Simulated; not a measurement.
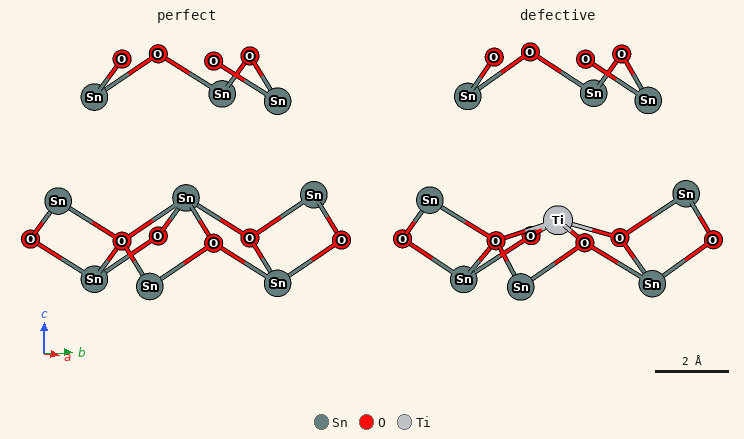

Left: perfect SnO. Right: the same region with one point defect, after relaxing the atoms in a supercell of 32 sites. A ball-and-stick model of the atoms within 4.6 Å of one point, in a slice 5.0 Å thick across the line of sight, seen from a free direction.

The calculation used DFT PBE, scalar-relativistic, plane waves, PAW. Set-up: plane-wave cutoff 420 eV; k-point mesh 3 × 3 × 3; occupations gaussian; smearing width 0.02 eV; collinear spin. The cell is small and the k-mesh coarse, so the numbers are rough. A uniform background neutralises the charged cell. The axes drawn are those of the host's conventional cell.

### What kind of defect was made?

A tin atom is replaced by titanium.

The charge state of the cell is +1.

### How does the lattice respond?

In the host the Sn atom has 4 O at 2.25 Å; the Ti atom ends with 4 O at 1.95 Å. Of the host's atoms, a tin atom moves furthest from its site, by 0.08 Å. The cell's net moment is 1.00 μB.

Timing: of two of the runs behind this (inputs of 32 atoms), the shorter needed 25 s of wall time and the longer 2.1 min, on 4 threads of Intel Xeon 6975P-C (Granite Rapids) or Intel Xeon at 2.5 GHz (Skylake/Cascade Lake). The machines were shared with other jobs. The program was a development build.
